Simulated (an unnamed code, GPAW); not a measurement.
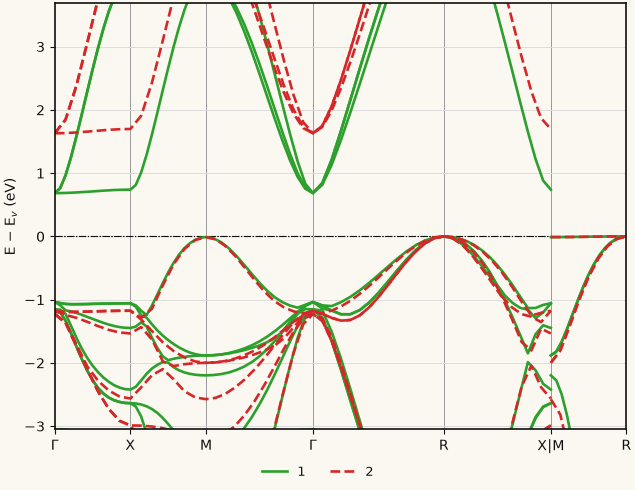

Band structures of WO₃, space group Pm-3m (No. 221), 4 atoms in the cell (cubic a = 3.806 Å), by two methods on the same cell. Each is counted from its own valence-band top.

Q: Which curve is which? The methods: PBEsol+U (8 eV) (GPAW), BLYP (unnamed code).

A: 1 is BLYP (unnamed code); 2 is PBEsol+U (8 eV) (GPAW). BLYP (unnamed code) gives a gap of 0.69 eV along the path and PBEsol+U (8 eV) (GPAW) gives a gap of 1.63 eV along the path.

Settings. BLYP (unnamed code): unnamed-code PAW, no spin polarisation, no spin-orbit coupling, 7×7×7 k mesh, 420 eV cutoff, Fermi-Dirac smearing of 0.05 eV (unnamed code). PBEsol+U (8 eV) (GPAW): W d U = 8 eV, PAW data sets generated in the run's folder for this functional, no spin polarisation, no spin-orbit coupling, 7×7×7 k mesh, 800 eV cutoff, Fermi-Dirac smearing of 0.05 eV (GPAW).

Bands are joined in order of energy. The two runs differ in program as well. The cell is at 9 GPa in BLYP (unnamed code) and 1 GPa in PBEsol+U (8 eV) (GPAW). Spin-orbit coupling is left out, which matters for W. The usual form of WO3 is monoclinic. BLYP (unnamed code): the PAW data sets were made with another functional. LDA, GGA and most meta-GGA functionals understate gaps.

Wall-clock times with 4 atoms in the input: BLYP band structure in the unnamed code, 3.4 s on one thread of Intel Xeon at 2.3 GHz. The hosts were shared with other jobs. The unnamed code was a development build.
